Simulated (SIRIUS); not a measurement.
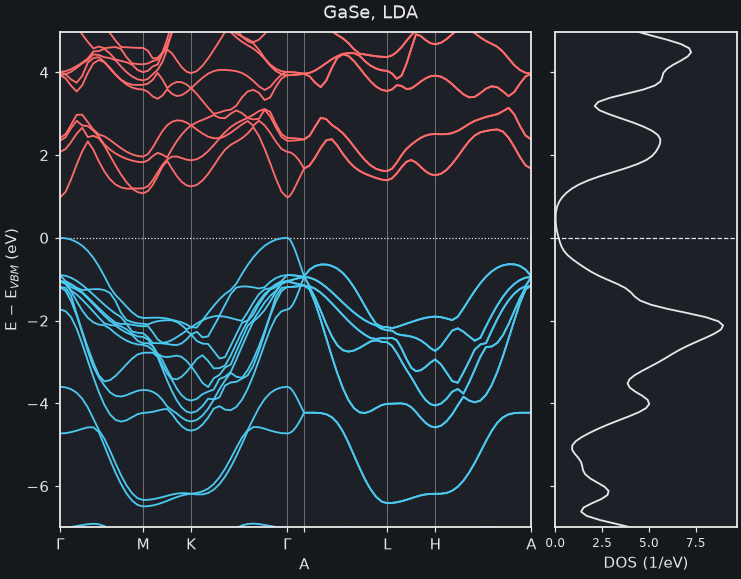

Band structure and density of states. Energies are counted from the top of the valence band. The path runs straight from each named point to the next. The DOS curve is built from the levels of the k mesh with Gaussians 0.55 eV wide, which also blur the band edges; ripples of that width can come from the mesh.

The material is GaSe, space group P6_3/mmc, 8 atoms in the cell; a = 3.742 Å, c = 15.919 Å (hexagonal axes).

Method: LDA, all-electron FP-LAPW, no spin polarisation, no spin-orbit coupling, 8×8×2 k mesh, Fermi-Dirac smearing of 0.05 eV (SIRIUS).

What does the band structure say about the gap?

Answer. The material is gapped. The gap along this path is 0.98 eV and direct: both edges lie at Γ. At M the lowest conduction band lies only 0.10 eV higher.

Where is the tallest peak of the filled states in the window?

Answer. Within the window shown, the tallest peak of the filled states lies 2.1 eV under the valence-band top, at about 9 states per eV and cell.

Forces of over 1 eV/Å show positions far from the minimum, so gaps and moduli don't describe the material at rest. Spin-orbit coupling is left out, which matters for Se. LDA, GGA and most meta-GGA functionals understate gaps.

The LDA band structure behind this (8 atoms in its input) needed 37 min of wall time on one thread of Arm Neoverse V2. The host was shared with other jobs, which can slow a run.
